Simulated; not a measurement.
# A point defect in Ge: what the electrons do

Supercell: a = 10.91 Å, b = 10.91 Å, c = 10.91 Å, α = 114.16°, β = 114.16°, γ = 100.46°.

These are results of DFT PBE, scalar-relativistic, plane waves, PAW, not measurements.

Core electrons are frozen (PAW), so the maps are meaningful between the atoms, not at the nuclei.

Part 1: The defect

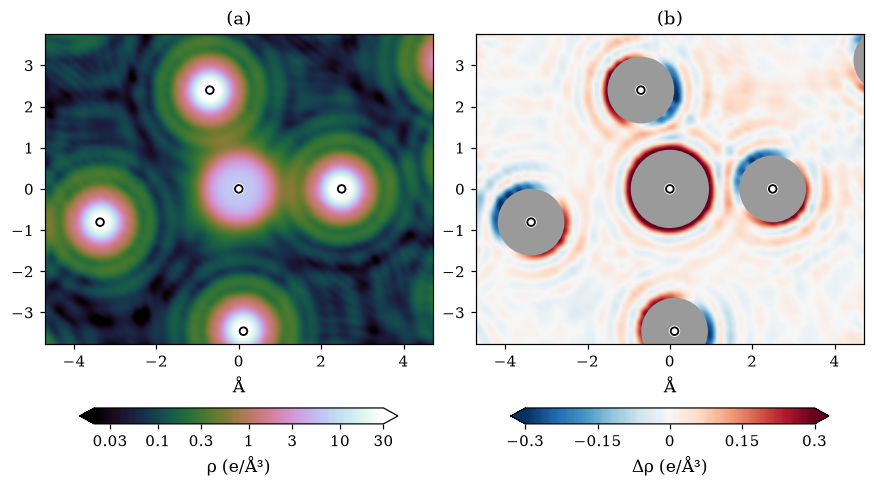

A point defect in Ge, in a 48-site supercell (relaxed): (a) valence pseudo-density and (b) its difference from the perfect crystal, on a plane through the defect site (centre) and two of its neighbours; periodic copies of the defect may show near the edges. Circles mark nuclei; grey discs cover the cores in (b).

Host space group P4_32_12; k mesh 2×2×2, Gaussian smearing of 0.05 eV; spin-polarised. The defect started at one place with small seeded moments; other sites and spin states weren't tried.

Which defect is it: interstitial H, interstitial Li or Mo on a germanium site?

Answer. Mo on a germanium site: the site holds an atom whose density differs from that of its host twins. Counted by group (filled d shells left out), the cell holds 2 valence electrons more than the perfect one.

Part 2: Spin

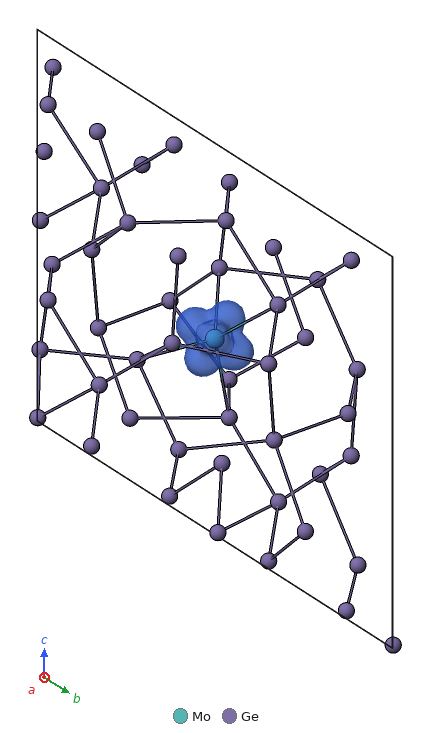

Mo on a germanium site in Ge (48-site supercell, relaxed). Spin density (up less down): blue surfaces at +0.2, none at −0.2 e/Å³, in the supercell (defect at the centre) seen along the a axis.

How large is the moment, and where does it sit?

Answer. The supercell carries 2.0 μB.
The unpaired spin is localised: about 85 % of it stands above the even share that like atoms far from the site hold, and about 80 % lies on the five atoms within 2.6 Å of the site, out of 48. The largest shares are on the Mo atom at the site (80 %).
Shares are sums over atomic cells sized by the Bader volumes, so neighbours' cells catch the tails of the central atom's orbitals, and their own moments can be near zero or opposite.

Part 3: Changing the charge

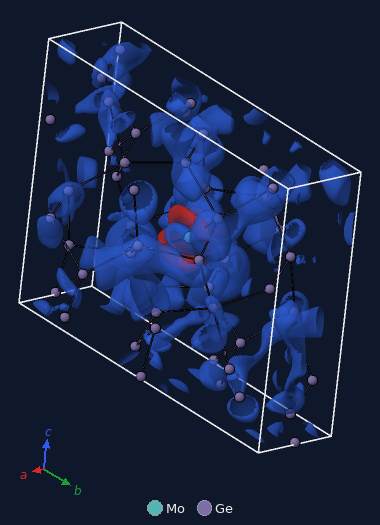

Mo on a germanium site in Ge (48-site supercell, charge +1 at the neutral defect's positions). Change of density from the neutral defect, for each electron removed, positive where density is lost: blue surfaces at +0.002 and red ones at −0.002 1/Å³, in the supercell (defect at the centre) seen at an oblique angle (the regions close to the nuclei are left out). Cores are masked to 1.0 Å (Mo) and 0.8 Å (Ge).

Host space group P4_32_12; k mesh 2×2×2, Gaussian smearing of 0.05 eV; spin-polarised; the charge is compensated by a uniform background, with no correction for the cell's size. The defect started at one place with small seeded moments; other sites and spin states weren't tried.

Where does the charge come from or go?

Answer. The map is the change of the whole density, so it holds the host's screening as well as the carrier: under 10 % of it stands above the even share that like atoms far from the site hold, and about 15 % lies on the five atoms within 2.6 Å of the site, out of 48.
Shares are sums over atomic cells sized by the Bader volumes.
The moment goes from 2.0 to 1.5 μB; a value that isn't whole means levels partly filled under the smearing.
The charged cell has no gap at its Fermi level and the moment changes by less than the charge: the charge is exchanged largely with partly filled bands or levels, so in this small cell it isn't a clean charge state of the defect, whatever the isolated defect does.

Timing: 4 timed runs behind this (inputs of 48 atoms) needed 18 s to 5.4 min of wall time each, on 8 threads of Arm Neoverse V2. Launch command: `dft run input.yaml --threads 8 --pin off --max-ram 16384MiB --backend cpu --events-out ev --progress --plain --runs-dir out`. The machines were shared, so the times are rough. The program was a development build.
